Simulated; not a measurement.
A periodic structure is given below.

```cif
data_structure
_symmetry_space_group_name_H-M 'I 4/m'
_symmetry_Int_Tables_number 87
_cell_length_a 5.6081
_cell_length_b 5.6081
_cell_length_c 8.0307
_cell_angle_alpha 90.000
_cell_angle_beta 90.000
_cell_angle_gamma 90.000
_cell_volume 252.57
loop_
_atom_site_label
_atom_site_type_symbol
_atom_site_symmetry_multiplicity
_atom_site_Wyckoff_symbol
_atom_site_fract_x
_atom_site_fract_y
_atom_site_fract_z
_atom_site_occupancy
Sr1 Sr 4 d 0.50000 0.00000 0.25000 1
Ni1 Ni 2 a 0.00000 0.00000 0.00000 1
Ir1 Ir 2 b 0.50000 0.50000 0.00000 1
O1 O 4 e 0.00000 0.00000 0.25647 1
O2 O 8 h 0.28961 0.22278 0.00000 1
```

> Work out the structure from the coordinates.

Formula: Sr2NiIrO6. Space group: I4/m (No. 87). Lattice: body-centred tetragonal. It has 20 atoms to the cell (4 Sr, 2 Ni, 2 Ir, 12 O). The polyhedra are IrO6 octahedra; they share no atoms with one another. Around each Sr lie twelve O at 2.64 to 3.01 Å. Ni is linked to six O in an octahedral arrangement at 2.05 to 2.06 Å. Ir is linked to six O in an octahedral arrangement at 1.95 Å. Around each O lie four Sr, one Ni and one Ir in a distorted octahedral arrangement (2.64 to 3.01 Å to Sr, 2.05 to 2.06 Å to Ni, 1.95 Å to Ir). The bonds build a three-dimensional framework.

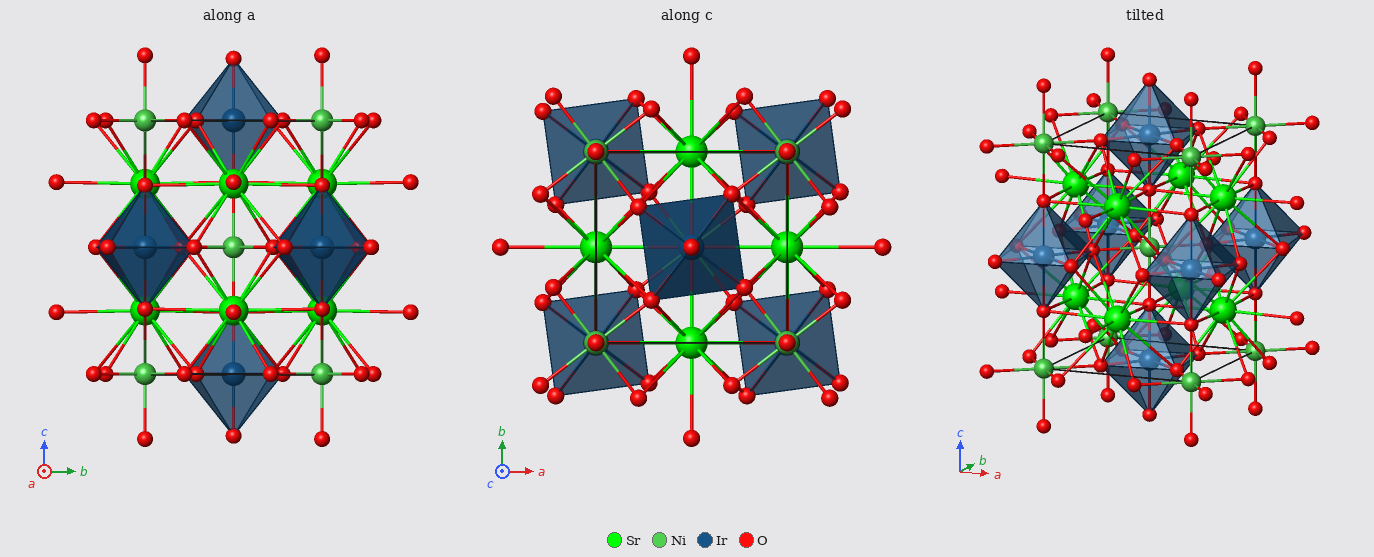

The image is a polyhedral drawing of a crystal, viewed along the a axis, along the c axis and slightly off an axis. Atoms at the boundary of the conventional unit cell (the box) are drawn once for each face, edge or corner they touch. Some neighbours outside the box are added.

Provenance: a structure listed in the Materials Project. Earlier steps of the study may have refined or changed the cell and positions. It was run through an electronic-structure code as a DFT input.

Run time: the PBE single point behind this (10 atoms in its input) took 2.7 min (wall time) on 2 threads of Arm Neoverse V2, with a peak memory of 1.4 GiB. The command was `dft run input.yaml --threads 2 --pin off --max-ram 5120MiB --backend cpu --events-out ev --progress --plain --runs-dir out`. The host was shared, so the time is rough. The program was a development build.
